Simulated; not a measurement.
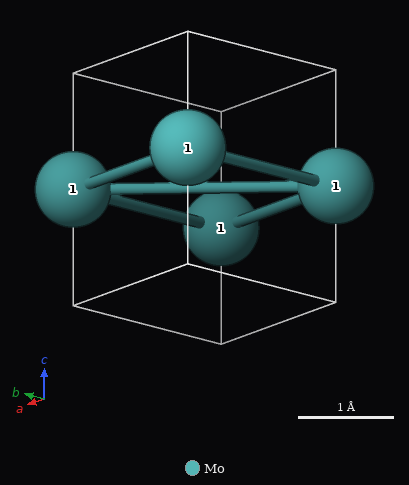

Fig. 1: The structure as given in the input (ball-and-stick view of the cell of the calculation, seen at an oblique angle; atoms are numbered from 1 in the order of the input). An atom can appear more than once, as a periodic image. Near neighbours in the periodic cell (some may lie outside the picture): Mo has 8 Mo at 2.49 to 2.77 Å.

**Single-point calculation, with input and output: Mo**

Mo (P6/mmm, 1 atom in the cell), computed with DFT r2SCAN, scalar-relativistic, plane waves, PAW, no spin polarisation.

The structure derives from a Materials Project entry. It belongs to a series of runs on one base structure; here: ratio of the length along z to the lengths across it x 0.96, volume and fractional coordinates fixed. Figures and captions count atoms from 1; the log counts them from 0 in places.

The input
```yaml
crystal:
  lattice:
    - [2.7729877995, 0.0, 0.0]
    - [-1.3864938997, 2.4014778787, 0.0]
    - [0.0, 0.0, 2.4865800244]
  atoms:
    - { symbol: Mo, position: [0.0, 0.0, 0.5] }
basis:
  ecutwfc: 500
kpoints:
  mp_grid: { grid: [24, 24, 20] }
hamiltonian:
  xc: r2scan
scf:
  occupations: { method: gaussian, width: 0.15 }
output:
  forces: true
  stress: true
  eigenvalues: true
  write_density: true
  write_potential: true
  elf: true
  volumetric_format: npy
```

Launched with:
```bash
dft run input.yaml --threads 1 --pin off --max-ram 2560MiB --backend cpu --events-out ev --progress --plain --runs-dir out
```

What the program printed
```
Engine: dft, x86_64-unknown-linux-gnu
Pseudopotentials: kind: paw
Pseudopotential: Mo, paw, valence charge 14, recommended cutoff 500 eV (meta_gga), Mo.paw
Functional definition: r2SCAN
  parameter k0 = 0.174
  parameter k1 = 0.065
  parameter a1 = 4.9479
  exchange = r2scan_x(k0 = k0, k1 = k1, a1 = a1)
  correlation = r2scan_c
Crystal: 1 atoms, lattice volume = 16.559 Å³
Basis set: ecut = 500 eV, 417 PW (Γ), exchange–correlation on 96×96×80 points (64 copies of the dense FFT grid, shifted against one another)
Bands: 11, of which v1, the nominal top of the filled ones, is band 7 counted from 1 (6 counted from 0)
Symmetry: 24 space group operations
Space group: P6/mmm (ITA 191), of the structure as read, at distance tolerance 2.5e-5 Å
k-points: 671 of 11520
Non-local potential: Mo, projectors of the file, l = 0: 3, l = 1: 2, l = 2: 2, l = 3: 1
PAW form: soft (Blöchl's): semilocal exchange-correlation on the pseudo side does not see the compensation charge
PAW frozen core: Mo, regenerated for the run's functional (the file was generated under x = pbe(κ = 0.804, μ = 0.2195149727645171), c = pbe(β = 0.06672455060314922))
PAW one-centre angular grid: Mo, 590 points (default); XC on 160 Gauss nodes
Initial density: superposition of atomic densities (neutral atoms: chi_scale 0, normalization atom), corrected by the library's trained network
Initial wavefunctions: pseudopotential atomic-orbital guess
Functional: x = r2scan, c = r2scan; τ floored in thin density (d = 2e-4 eV/Å³)
SCF iter   1: F=—  HF=-4966.665250 eV  |F-HF|=—  |Δ(HF+E_count)|=         —  Δρ=1.22e-2  dr2=1.67e-2  dr2_τ=1.38e-2  ethr=1.77e-3  ⟨swp⟩=5.0  Hψ=45035  notcnv=0
preconditioner: auto → none  [metal: Δε(μ)=0.008 eV  Ē_g=8.100 eV  σ=0.150 eV  W_gap=0.03  n_scr=8 (ndim 8)  ℏωp=22.4 eV  f_vac=0.000  D(μ)=0.95/eV (n_scr^D=8)  sad-step TF]
SCF iter   2: F=—  HF=-4966.663332 eV  |F-HF|=—  |Δ(HF+E_count)|=   1.92e-3  Δρ=6.13e-3  dr2=4.02e-3  dr2_τ=1.72e-4  ethr=1.19e-4  ⟨swp⟩=1.3  Hψ=13352  notcnv=0
SCF iter   3: F=—  HF=-4966.662643 eV  |F-HF|=—  |Δ(HF+E_count)|=   6.89e-4  Δρ=4.82e-4  dr2=1.70e-5  dr2_τ=1.66e-6  ethr=2.87e-5  ⟨swp⟩=2.9  Hψ=11876  notcnv=0
SCF iter   4: F=—  HF=-4966.662668 eV  |F-HF|=—  |Δ(HF+E_count)|=   2.45e-5  Δρ=1.40e-4  dr2=2.73e-6  dr2_τ=8.17e-7  ethr=1.21e-7  ⟨swp⟩=2.0  Hψ=12161  notcnv=0
SCF iter   5: F=—  HF=-4966.662667 eV  |F-HF|=—  |Δ(HF+E_count)|=   7.28e-7  Δρ=3.59e-5  dr2=1.15e-7  dr2_τ=1.58e-8  ethr=1.95e-8  ⟨swp⟩=2.1  Hψ=10696  notcnv=0
SCF iter   6: F=-4966.662667 eV  HF=-4966.662667 eV  |F-HF|=2.04e-8  |Δ(HF+E_count)|=   4.54e-8  Δρ=1.81e-5  dr2=1.79e-8  dr2_τ=2.97e-9  ethr=7.14e-10  ⟨swp⟩=7.9  Hψ=44366  notcnv=0
SCF 1 converged in 6 iterations: F = -4966.662667 eV  dr2 = 1.79e-8
  greatest PAW one-centre occupation: 0.997 electrons in one spin orbital (limit 2), on the Mo atom at site 0 (counted from 0), in its partial waves of l = 0
SCF converged after 6 iterations
Free energy (F): -4966.662667 eV
Harris-Foulkes:  -4966.662667 eV  (|F-HF|=2.04e-8)
Internal energy: -4966.651992 eV  (E = F + TS)
E sigma→0 (E₀):  -4966.657329 eV
Entropy (-TS):   -0.010675 eV (-10.675 meV/atom)
Fermi energy:    19.532947 eV
--- Per-component energies (eV) ---
  E_band       = -84.650120
  E_kinetic    = 441.054804
  E_local      = -859.495430  (includes V_loc(G=0)·N_el)
  E_nonlocal   = 144.320111
  E_hartree    = 286.849298
  E_xc         = -178.031699
  E_vxc        = -255.765657  (∫ρ·V_xc dr)
  E_paw        = -3217.923791  (= ΣΔE_a)
  E_vpaw       = -145.545777  (= ΣTr[D̂ρ^β])
  E_aug_tail   = 0.000003  (compensation charges beyond the density's cutoff)
  E_vtau       = 17.084633  (kinetic-family band-sum trace: ∫τ·v_τ [+ j·A + Jᵃ·Aᵃ] dr)
  E_ewald      = -1583.204083
  E_core_change = -0.221204  (= ΣΔE_core)
  E_smearing   = -0.010675  (= −TS)
  E_closure    = 0.000000  (closes the sum)
  Σ components = -4966.662667   (vs F -4966.662667, Δ=0.00e0)
--- Forces (eV/Å), atoms counted from 1 ---
  atom   1  Mo    -0.00000000     0.00000000     0.00000000
  max |Σ_I F_I| component: 1.64e-32 eV/Å
--- Stress (GPa, compression-positive) ---
       -1.949820       0.000000       0.000000
        0.000000      -1.949820       0.000000
        0.000000       0.000000       3.877711
  P = ⅓ Tr σ = -0.0073 GPa (-0.073 kbar)
--- Band table (eV; the first three rows and the last of 671) ---
  k-point 0: bands = ["-43.4623", "-16.0172", "-16.0172", "-15.6674", "12.4291", "14.8193", "18.5816", "18.5816", "24.1000", "24.1000", "32.6876"]
  k-point 1: bands = ["-43.4542", "-16.0119", "-16.0119", "-15.7278", "12.5129", "14.9420", "18.6041", "18.6041", "23.9627", "23.9627", "32.7434"]
  k-point 2: bands = ["-43.4305", "-15.9966", "-15.9966", "-15.9014", "12.7480", "15.3113", "18.6703", "18.6703", "23.5825", "23.5825", "32.9099"]
  k-point 670: bands = ["-42.8941", "-17.6153", "-16.6451", "-16.6451", "15.4939", "15.4939", "19.5941", "19.5941", "25.1541", "31.3707", "34.7769"]
```

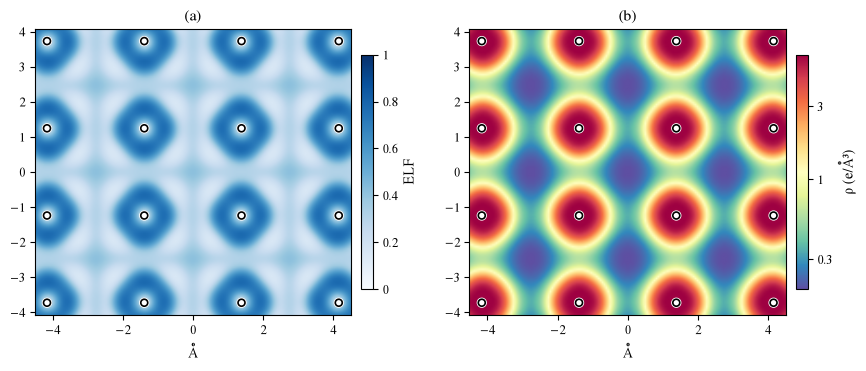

Fig. 2: (a) ELF; (b) valence electron density on the (010) plane of the conventional cell. Circles mark the nuclei in the plane (Mo). Mo–Mo (2.49 Å): ρ at the midpoint is about 0.59 e/Å³; the ELF is about 0.30 at the midpoint (no localised pair between them). Mo–Mo (2.77 Å): ρ at the midpoint is about 0.35 e/Å³; the ELF is about 0.30 at the midpoint (no shared electron pair). Away from the nuclei the density in this plane falls to 0.19 e/Å³ at its lowest. The strong features right at Mo lie inside the PAW spheres (semicore, d or f shells) and say nothing about bonding. The plotted fields are those of the smooth pseudo-waves, so they aren't physical inside the PAW spheres.

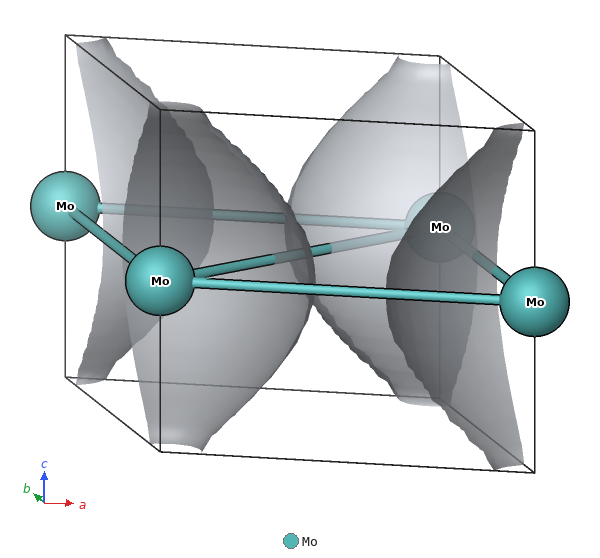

Fig. 3: Isosurface of the valence charge density (pseudo) at 0.5 e/Å³ (grey), seen slightly off an axis. Sticks mark near contacts. The outline is the cell set on symmetry axes. At this value the density is joined into chains; it holds about 75 % of the electrons treated as valence (semicore included). It is pinched off along the Mo–Mo (2.77 Å) contacts. On the grid the lowest density along these lines, outside the cores, is 0.59 e/Å³ (Mo–Mo, 2.49 Å) and 0.35 e/Å³ (Mo–Mo, 2.77 Å).

Results in brief

```tsv
quantity	value
outcome	converged
space group (tolerance 0.01 Å)	P6/mmm (191)
electrons treated	14
free energy	−4966.6627 eV
Fermi energy	19.533 eV
gap on the k-point mesh	none (metallic)
pressure	−0.01 GPa
largest force (length of the vector)	under 0.001 eV/Å
hardware	1 thread of Intel Xeon @ 2.50GHz (Skylake/Cascade Lake), 189 GiB of memory available, shared host
wall time	39 s
peak memory	0.48 GiB
```
